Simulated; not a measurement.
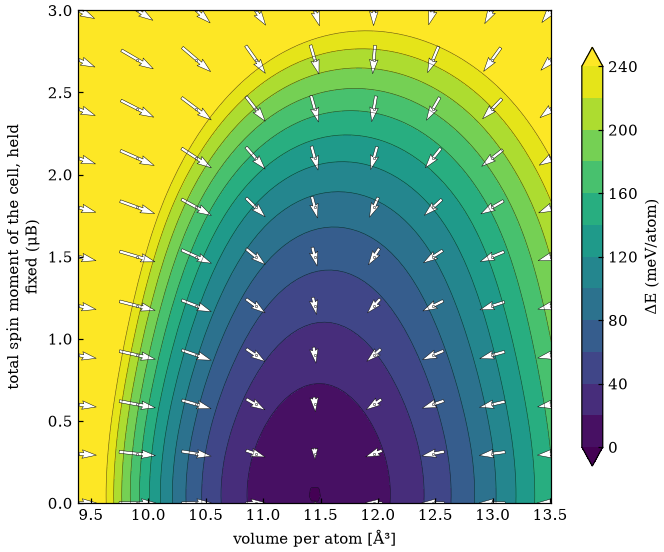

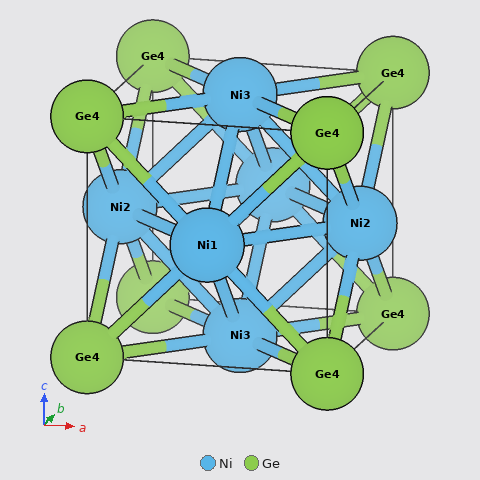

Energy landscape of Ni₃Ge (Pm-3m, No. 221; 4 atoms in the cell). The energy is mapped over volume and a fixed ferromagnetic moment. First axis: volume per atom. Second axis: total spin moment of the cell, held fixed. Nothing is relaxed (shape and fractional coordinates fixed). The scan uses a 9 × 11 grid. Points are written as (first, second). Energies are in meV/atom, from the lowest grid point. The moment is held fixed and parallel; antiferromagnetic orders weren't tried. Computed with an electronic-structure code, DFT PBE, scalar-relativistic, plane waves, PAW. Settings: cutoff 520 eV, k-mesh 12×12×12, gaussian smearing 0.15 eV.

The picture shows filled contours, dots at the grid points, arrows along the force (downhill), their lengths compressed, one colour for all values above the top of the scale. Between grid points the surface is interpolated. The second picture is the structure at the lowest point.

Summarise what can be read from the map.

The lowest grid point is at (11.45 Å³, 0.0 μB). It lies on the edge of the map, which is a mirror line here (the non-magnetic state). The highest grid point, (9.39 Å³, 3.0 μB), lies 724 meV/atom above the lowest.

The whole map (99 points run) took 11 min on 4 threads of Intel(R) Xeon(R) Platinum 8488C (Sapphire Rapids) (shared host).
